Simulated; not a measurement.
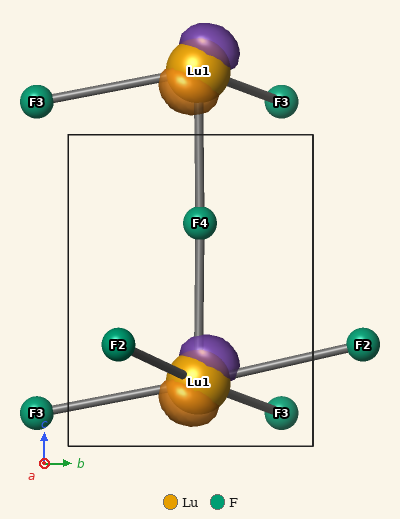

LuF₃: one atom of the 4-atom cell (and its periodic copies) was moved a little. Density after less density before, orange at +1.5 and purple at −1.5 e/Å³, seen along the a axis; cell a = 3.82 Å, b = 3.82 Å, c = 4.21 Å, α = 90.00°, β = 90.00°, γ = 120.00°. The lobes lie largely inside the PAW sphere, where the density is a smoothed one.

Space group P-3m1; the calculation finds a residual pressure of about 5 GPa at this fixed cell. The cell comes from a database of computed structures, not from a measurement.

Computed with an electronic-structure code, DFT PBEsol, scalar-relativistic, plane waves, PAW.

> Which atom moved, and which way?

Lu1 moved towards the orange lobe, down and to the left in the picture. In the run the shift was 0.05 Å roughly along [0 −1 −2] in the axes of the cell drawn.

> How much does the computed force on the atom change?

The force on it changes by 0.62 eV/Å along the move, against it: a stiffness of about 12 eV/Å² for this sublattice shift.

Of two timed runs behind this (inputs of 4 atoms), the shorter needed 25 s of wall time and the longer 47 s, on one thread of Intel Xeon 6975P-C (Granite Rapids). The hosts were shared, and the program was a development build.
